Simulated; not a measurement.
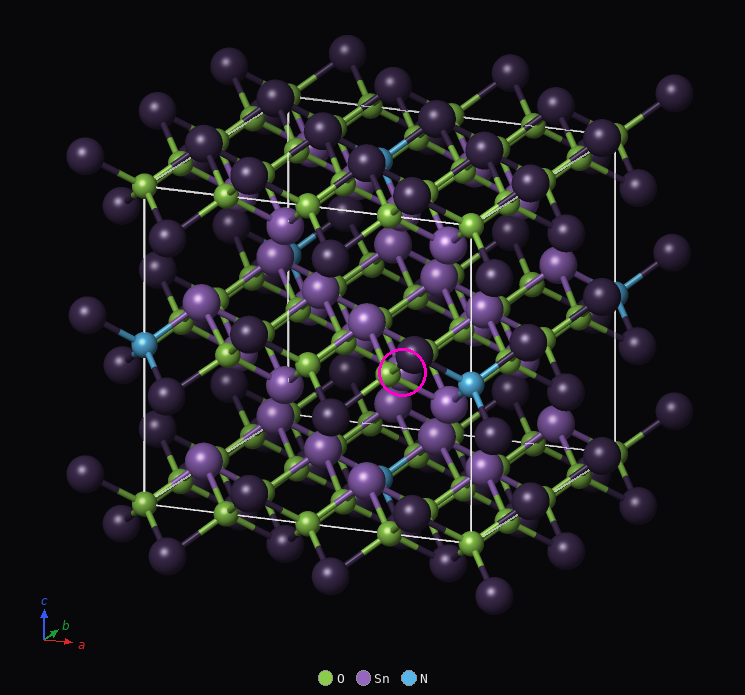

Structure drawing (ball-and-stick), viewed slightly off an axis. The box is the drawn cell (a repeat of the simulation cell); atoms on or close to its faces, edges and corners are drawn wherever they repeat. Bonds that leave the box are completed with the atoms at their other ends, in fainter colours.

Lattice parameters: a = 10.941 Å, b = 10.941 Å, c = 10.132 Å, α = 90.00°, β = 90.00°, γ = 90.00°.

Sticks mark N–Sn up to 2.73 Å, O–Sn up to 2.67 Å (cut-off distances).

The composition is Sn$_{16}$NO$_{15}$.

**What does the coordination shell of O look like?**

Four Sn in a distorted tetrahedral arrangement at about 2.2 to 2.3 Å.

**How is N coordinated?**

Four Sn in a distorted tetrahedral arrangement at about 2.2 Å.

**Describe the connectivity.**

The contacts within bonding distance build Sn16NO15 layers parallel to (001).

The cell started as a structure listed in the Materials Project, repeated into a supercell with a point defect put in. The atoms were relaxed in a fixed cell with DFT PBE, scalar-relativistic, plane waves, PAW.

The PBE relaxation behind this (32 atoms in its input) took 24 min on 4 threads of Arm Neoverse V1, with a peak memory of 3.8 GiB. Command: `dft run input.yaml --threads 4 --pin off --max-ram 10240MiB --backend cpu --events-out ev --progress --plain --runs-dir out`. The host was shared, and the program was a development build.
